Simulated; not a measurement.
The calculation's input:

```
crystal:
  lattice:
    - [0.0, 3.9175385118, 3.9175385118]
    - [3.9175385118, 0.0, 3.9175385118]
    - [3.9175385118, 3.9175385118, 0.0]
  atoms:
    - { symbol: Ni, position: [0.625, 0.625, 0.625] }
    - { symbol: Ni, position: [0.625, 0.625, 0.125] }
    - { symbol: Ni, position: [0.625, 0.125, 0.625] }
    - { symbol: Ni, position: [0.125, 0.625, 0.625] }
    - { symbol: O, position: [0.4154898304, 0.8615033899, 0.8615033899] }
    - { symbol: O, position: [0.8615033899, 0.8615033899, 0.8615033899] }
    - { symbol: O, position: [0.8345101696, 0.3884966101, 0.3884966101] }
    - { symbol: O, position: [0.3884966101, 0.3884966101, 0.8345101696] }
    - { symbol: O, position: [0.3884966101, 0.3884966101, 0.3884966101] }
    - { symbol: O, position: [0.3884966101, 0.8345101696, 0.3884966101] }
    - { symbol: O, position: [0.8615033899, 0.8615033899, 0.4154898304] }
    - { symbol: O, position: [0.8615033899, 0.4154898304, 0.8615033899] }
basis:
  ecutwfc: 500
kpoints:
  mp_grid: { grid: [6, 6, 6] }
hamiltonian:
  xc: r2scan
scf:
  occupations: { method: gaussian, width: 0.05 }
output:
  forces: true
  stress: true
  eigenvalues: true
  write_density: true
  write_potential: true
  elf: true
  volumetric_format: npy
```

Run with:

```sh
dft run input.yaml --threads 2 --pin off --max-ram 5120MiB --backend cpu --events-out ev --progress --plain --runs-dir out
```

Below, planes, directions and counts refer to the conventional cell (a = 7.84 Å, b = 7.84 Å, c = 7.84 Å, α = 90.00°, β = 90.00°, γ = 90.00°).

Space group Fd-3m; a cell that goes back to a database of computed crystals (as listed there, or changed since), not necessarily the ambient phase; computed without spin polarisation.

Theory: DFT r2SCAN, scalar-relativistic, plane waves, PAW.

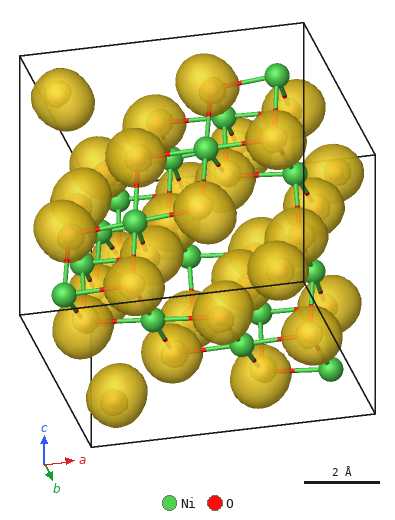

NiO2. Isosurface of the electron localisation function at 0.7 (yellow), seen at an oblique angle. Only the valence region is drawn (cores and ρ < 0.01 e/Å³ removed). Sticks mark near contacts.

Describe the localisation domains.

Answer. The ELF exceeds this value in 32 regions wrapped around O (the valence shell of each), counted in one cell of 48 atoms. Any copies at cell faces, edges or corners count once. Along the contacts the grid gives the following. Ni–O (1.86 Å): the ELF peaks at about 0.85 in the valence shell of O, 0.6 Å from its nucleus, and is about 0.30 at the midpoint.

The r2SCAN single point behind this (12 atoms in its input) took 16 s of wall time on 2 threads of Intel Xeon at 2.7 GHz, with a peak memory of 0.89 GiB. The host was shared, and the program was a development build.
